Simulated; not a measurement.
# Ge (P4_32_12): notebook

Aim: see how the results for Ge move with the level of theory and the settings. Levels: LDA, PBE. Tasks: relaxation of cell and atoms.

All numbers are computed with an electronic-structure code; they aren't measurements. Logs are shortened: lines on timing, memory, paths and dates and some standing lists are left out, and cuts for length are marked.

## 1. Starting point

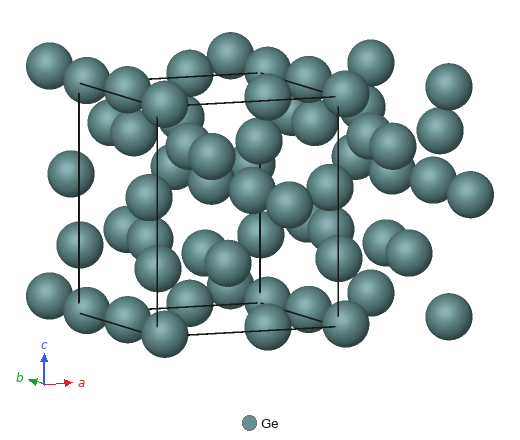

The structure, seen slightly off an axis (germanium teal).

This isn't the form of Ge at room conditions, which is diamond.

## 2. Relaxation of cell and atoms, LDA

File input.yaml:

```yaml
crystal:
  lattice:
    - [5.93, 0.0, 0.0]
    - [0.0, 5.93, 0.0]
    - [0.0, 0.0, 6.98]
  atoms:
    - { symbol: Ge, position: [0.375, 0.1667, 0.75] }
    - { symbol: Ge, position: [0.3333, 0.875, 0.5] }
    - { symbol: Ge, position: [0.625, 0.8333, 0.25] }
    - { symbol: Ge, position: [0.6667, 0.125, 0.0] }
    - { symbol: Ge, position: [0.875, 0.3333, 0.5] }
    - { symbol: Ge, position: [0.8333, 0.625, 0.75] }
    - { symbol: Ge, position: [0.125, 0.6667, 0.0] }
    - { symbol: Ge, position: [0.1667, 0.375, 0.25] }
    - { symbol: Ge, position: [0.575, 0.425, 0.25] }
    - { symbol: Ge, position: [0.925, 0.925, 0.5] }
    - { symbol: Ge, position: [0.425, 0.575, 0.75] }
    - { symbol: Ge, position: [0.075, 0.075, 0.0] }
hamiltonian:
  xc: lda
  pseudopotentials: { kind: paw }
kpoints:
  mp_grid: { grid: [5, 5, 4] }
scf:
  occupations: { method: fermi_dirac, width: 0.05 }
output:
  forces: true
  stress: true
  eigenvalues: true
relax:
  f_tol: 0.01
  max_steps: 40
  cell: { stress_tol: 0.05 }
```

Potentials or basis: built-in PAW.

Launch:

```
$ dft run input.yaml --threads 4 --pin off --max-ram 11264MiB --backend cpu --events-out ev --progress --plain --runs-dir out
```

The program printed:

```text
Warning: RAYON_NUM_THREADS=4 ignored (pool sized by the plan → 4); use --threads N
Engine: dft, aarch64-unknown-linux-gnu
Pseudopotentials: kind: paw
Pseudopotential: Ge, paw, valence charge 14, recommended cutoff 420 eV (normal), Ge.paw
Functional definition: SPW92
  exchange = slater_x
  correlation = pw_c
Crystal: 12 atoms, lattice volume = 245.451 Å³
Basis set: ecut = 420 eV, 4783 PW (Γ)
Bands: 101, of which v1, the nominal top of the filled ones, is band 84 counted from 1 (83 counted from 0)
Symmetry: 8 space group operations
[... 112 lines left out ...]
  k-point 1: bands = ["-15.0854", "-15.0703", "-15.0405", "-15.0313", "-15.0308", "-15.0300", "-15.0288", "-15.0164", "-15.0146", "-15.0108", "-15.0084", "-15.0078", "-14.9805", "-14.9693", "-14.9569", "-14.9566", "-14.9543", "-14.9401", "-14.9332", "-14.9317", "-14.9226", "-14.9186", "-14.9178", "-14.9177", "-14.9031", "-14.9011", "-14.8889", "-14.8826", "-14.8695", "-14.8695", "-14.8644", "-14.8536", "-14.8511", "-14.8406", "-14.8368", "-14.8327", "-14.8247", "-14.8222", "-14.8174", "-14.8165", "-14.8098", "-14.7988", "-14.7926", "-14.7891", "-14.7751", "-14.7613", "-14.7603", "-14.7548", "-14.7517", "-14.7483", "-14.7434", "-14.7306", "-14.7218", "-14.7213", "-14.7168", "-14.7094", "-14.7015", "-14.6816", "-14.6697", "-14.6623", "-3.2129", "-1.8701", "0.0841", "0.1039", "0.3029", "0.7402", "1.2193", "2.3473", "2.9515", "3.6982", "3.8673", "3.8946", "4.7998", "5.0344", "6.2260", "6.4551", "6.8356", "7.0104", "7.0319", "7.2394", "7.8619", "8.2888", "8.4279", "8.4621", "11.2904", "11.4040", "11.5568", "11.9121", "11.9160", "12.1238", "12.1506", "12.6027", "13.6189", "14.1689", "14.9786", "15.1422", "15.4536", "15.7831", "15.7932", "15.8326", "15.8644"]
  k-point 2: bands = ["-15.0810", "-15.0810", "-15.0312", "-15.0312", "-15.0288", "-15.0288", "-15.0251", "-15.0251", "-15.0145", "-15.0145", "-15.0115", "-15.0115", "-14.9620", "-14.9620", "-14.9552", "-14.9552", "-14.9484", "-14.9484", "-14.9393", "-14.9393", "-14.9231", "-14.9231", "-14.9132", "-14.9132", "-14.9021", "-14.9021", "-14.8877", "-14.8877", "-14.8771", "-14.8771", "-14.8538", "-14.8538", "-14.8502", "-14.8502", "-14.8370", "-14.8370", "-14.8204", "-14.8204", "-14.8160", "-14.8160", "-14.8023", "-14.8023", "-14.7916", "-14.7916", "-14.7638", "-14.7638", "-14.7574", "-14.7574", "-14.7529", "-14.7529", "-14.7409", "-14.7409", "-14.7206", "-14.7206", "-14.7117", "-14.7117", "-14.6903", "-14.6903", "-14.6657", "-14.6657", "-2.6959", "-2.6959", "0.1727", "0.1727", "0.6946", "0.6946", "1.7212", "1.7212", "3.2039", "3.2039", "3.8170", "3.8170", "4.7826", "4.7826", "6.4474", "6.4474", "7.3034", "7.3034", "7.3977", "7.3977", "8.1697", "8.1697", "8.6268", "8.6268", "10.1960", "10.1960", "10.8617", "10.8617", "12.9072", "12.9072", "12.9219", "12.9219", "14.0859", "14.0859", "14.1412", "14.1412", "15.1399", "15.1399", "15.1792", "15.1792", "16.7189"]
  k-point 17: bands = ["-15.0631", "-15.0631", "-15.0592", "-15.0592", "-15.0244", "-15.0244", "-15.0212", "-15.0212", "-14.9956", "-14.9956", "-14.9897", "-14.9897", "-14.9816", "-14.9816", "-14.9594", "-14.9594", "-14.9432", "-14.9432", "-14.9311", "-14.9311", "-14.9210", "-14.9210", "-14.9093", "-14.9093", "-14.8973", "-14.8973", "-14.8905", "-14.8905", "-14.8706", "-14.8706", "-14.8634", "-14.8634", "-14.8430", "-14.8430", "-14.8356", "-14.8356", "-14.8135", "-14.8135", "-14.8078", "-14.8078", "-14.7984", "-14.7984", "-14.7901", "-14.7901", "-14.7793", "-14.7793", "-14.7668", "-14.7668", "-14.7448", "-14.7448", "-14.7434", "-14.7434", "-14.7254", "-14.7254", "-14.7233", "-14.7233", "-14.6998", "-14.6998", "-14.6837", "-14.6837", "-1.5701", "-1.5701", "-0.9785", "-0.9785", "-0.1531", "-0.1531", "0.3656", "0.3656", "4.3907", "4.3907", "4.8348", "4.8348", "6.4841", "6.4841", "6.8901", "6.8901", "7.3028", "7.3028", "7.7239", "7.7239", "8.1879", "8.1879", "8.6060", "8.6060", "10.6681", "10.6681", "11.0107", "11.0107", "11.6618", "11.6618", "12.1000", "12.1000", "12.7727", "12.7727", "13.3742", "13.3742", "14.3800", "14.3800", "14.9080", "14.9080", "15.8472"]
--- Relaxed structure (4 steps of the walk, 4 accepted, 1 SCFs on fresh bases) ---
  F+E_penalty+E_count = -50587.21060909 eV   max|allowed force component| = 4.283e-3 eV/Å   (the final SCF, on the basis selected at the relaxed cell)
  cell:  # Å, volume = 238.4544 Å³
    - [5.878869143812993, -2.6106926244519052e-33, 3.31730513966821e-18]
    - [-4.0243427791769536e-33, 5.878869143812993, -1.1172396384117322e-33]
    - [3.904686319542011e-18, -1.3150645322283122e-33, 6.899503229640192]
  atoms:
    - { symbol: Ge, position: [0.3701701800807794, 0.17200202907057563, 0.7439090915409295] }
    - { symbol: Ge, position: [0.32799797092942434, 0.8701701800807794, 0.49390909154092955] }
    - { symbol: Ge, position: [0.6298298199192206, 0.8279979709294243, 0.24390909154092952] }
    - { symbol: Ge, position: [0.6720020290705757, 0.1298298199192206, -0.0060909084590704205] }
    - { symbol: Ge, position: [0.8701701800807794, 0.32799797092942434, 0.5060909084590703] }
    - { symbol: Ge, position: [0.8279979709294243, 0.6298298199192206, 0.7560909084590703] }
    - { symbol: Ge, position: [0.1298298199192206, 0.6720020290705757, 0.006090908459070421] }
    - { symbol: Ge, position: [0.17200202907057563, 0.3701701800807794, 0.25609090845907045] }
    - { symbol: Ge, position: [0.5881886052119306, 0.4118113947880693, 0.24999999999999997] }
    - { symbol: Ge, position: [0.911811394788069, 0.911811394788069, 0.49999999999999994] }
    - { symbol: Ge, position: [0.4118113947880693, 0.5881886052119306, 0.7499999999999999] }
    - { symbol: Ge, position: [0.0881886052119308, 0.08818860521193077, -4.352552579210931e-19] }
```

It took 72 s on 4 threads of Arm Neoverse V1, shared host; peak memory 0.91 GiB.

Results:

```yaml
Free_energy: -50587.2106 eV
Relaxed_volume: 19.87 Å³/atom
Relaxed_cell: a = 5.879 Å, b = 5.879 Å, c = 6.900 Å, α = 90.00°, β = 90.00°, γ = 90.00°
Space_group_after_relaxing: P4_32_12 (No. 96)
Energy_gained_by_relaxing: 17.0 meV/atom
Ionic_steps: 5
Pressure_after_relaxing: 0.0 GPa
Largest_force_after_relaxing: 0.005 eV/Å
Band_gap_on_the_k_mesh: 0.66 eV, indirect (least direct gap 0.75 eV)
```

Forces on the atoms (eV/Å):
```
Ge  -0.004  0.001 -0.002
Ge  -0.001 -0.004 -0.002
Ge   0.004 -0.001 -0.002
Ge   0.001  0.004 -0.002
Ge  -0.004 -0.001  0.002
Ge  -0.001  0.004  0.002
Ge   0.004  0.001  0.002
Ge   0.001 -0.004  0.002
Ge   0.001 -0.001  0.000
Ge  -0.001 -0.001  0.000
Ge  -0.001  0.001  0.000
Ge   0.001  0.001  0.000
```

The path:
```
step  energy change (eV)  largest force (eV/Å)  volume (Å³)
   1              0.0000                0.8199       245.45
   2             -0.1835                0.1003       236.04
   3             -0.2042                0.0278       238.45
   4             -0.2048                0.0048       238.45
   5             -0.2035                0.0047       238.45
```

Final structure:
```cif
data_structure
_symmetry_space_group_name_H-M 'P 1'
_symmetry_Int_Tables_number 1
_cell_length_a 5.8789
_cell_length_b 5.8789
_cell_length_c 6.8995
_cell_angle_alpha 90.000
_cell_angle_beta 90.000
_cell_angle_gamma 90.000
_cell_volume 238.45
loop_
_atom_site_label
_atom_site_type_symbol
_atom_site_fract_x
_atom_site_fract_y
_atom_site_fract_z
_atom_site_occupancy
Ge1 Ge 0.37017 0.17200 0.74391 1
Ge2 Ge 0.32800 0.87017 0.49391 1
Ge3 Ge 0.62983 0.82800 0.24391 1
Ge4 Ge 0.67200 0.12983 0.99391 1
Ge5 Ge 0.87017 0.32800 0.50609 1
Ge6 Ge 0.82800 0.62983 0.75609 1
Ge7 Ge 0.12983 0.67200 0.00609 1
Ge8 Ge 0.17200 0.37017 0.25609 1
Ge9 Ge 0.58819 0.41181 0.25000 1
Ge10 Ge 0.91181 0.91181 0.50000 1
Ge11 Ge 0.41181 0.58819 0.75000 1
Ge12 Ge 0.08819 0.08819 0.00000 1
```

Levels at points of the mesh, in eV from the valence-band top:
```tsv
k point	band 82	band 83	band 84	band 85	band 86	band 87
(0.00, 0.00, 0.00)	-0.98	-0.98	-0.18	1.47	1.70	1.70
(0.00, 0.00, -0.50)	-1.18	-0.72	-0.72	0.85	0.85	1.51
```

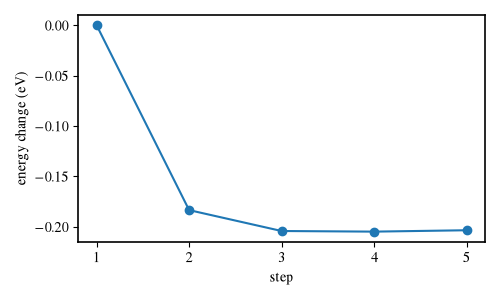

Energy along the run.

Caveat: odd divisions of the mesh miss points on the zone boundary, where band edges often lie, so the gap on the mesh can be too wide; the plane-wave basis is chosen anew once the cell has moved, so the energies of steps on either side of that aren't comparable.

## 3. Relaxation of cell and atoms, PBE

Edit input.yaml of step 2 so:

```diff
@@ -19,3 +19,3 @@
 hamiltonian:
-  xc: lda
+  xc: pbe
   pseudopotentials: { kind: paw }
```

Potentials or basis: built-in PAW.

Launch:

```
$ dft run input.yaml --threads 4 --pin off --max-ram 11264MiB --backend cpu --events-out ev --progress --plain --runs-dir out
```

It took 95 s on 4 threads of Arm Neoverse V1, shared host; peak memory 0.94 GiB.

The run converged. Its results:

```yaml
Free_energy: -51538.0529 eV
Relaxed_volume: 21.53 Å³/atom
Relaxed_cell: a = 6.022 Å, b = 6.022 Å, c = 7.123 Å, α = 90.00°, β = 90.00°, γ = 90.00°
Space_group_after_relaxing: P4_32_12 (No. 96)
Energy_gained_by_relaxing: 27.5 meV/atom
Ionic_steps: 6
Pressure_after_relaxing: 0.0 GPa
Band_gap_on_the_k_mesh: 0.60 eV, indirect (least direct gap 0.61 eV)
```

The path:
| step | energy change (eV) | largest force (eV/Å) | volume (Å³) |
| --- | --- | --- | --- |
| 1 | 0.0000 | 0.8874 | 245.45 |
| 2 | -0.3012 | 0.1086 | 258.55 |
| 3 | -0.3250 | 0.0323 | 258.89 |
| 4 | -0.3277 | 0.0118 | 258.25 |
| 5 | -0.3277 | 0.0017 | 258.33 |
| 6 | -0.3301 | 0.0018 | 258.33 |

Final structure:
```
Ge
1.0
     6.02224    0.00000    0.00000
     0.00000    6.02224    0.00000
     0.00000    0.00000    7.12293
Ge
12
Direct
  0.37027 0.17058 0.74805
  0.32942 0.87027 0.49805
  0.62973 0.82942 0.24805
  0.67058 0.12973 0.99805
  0.87027 0.32942 0.50195
  0.82942 0.62973 0.75195
  0.12973 0.67058 0.00195
  0.17058 0.37027 0.25195
  0.58671 0.41329 0.25000
  0.91329 0.91329 0.50000
  0.41329 0.58671 0.75000
  0.08671 0.08671 0.00000
```

Levels at points of the mesh, in eV from the valence-band top:
| k point | band 81 | band 82 | band 83 | band 84 | band 85 | band 86 | band 87 | band 88 |
| --- | --- | --- | --- | --- | --- | --- | --- | --- |
| (0.00, 0.00, 0.00) | -0.89 | -0.84 | -0.84 | -0.15 | 1.49 | 1.69 | 1.69 | 2.63 |
| (0.00, 0.00, -0.50) | -1.04 | -1.04 | -0.62 | -0.62 | 0.86 | 0.86 | 1.66 | 1.66 |

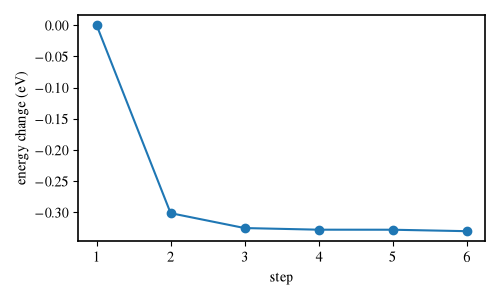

Energy along the run.

Caveat: odd divisions of the mesh miss points on the zone boundary, where band edges often lie, so the gap on the mesh can be too wide; the plane-wave basis is chosen anew once the cell has moved, so the energies of steps on either side of that aren't comparable.
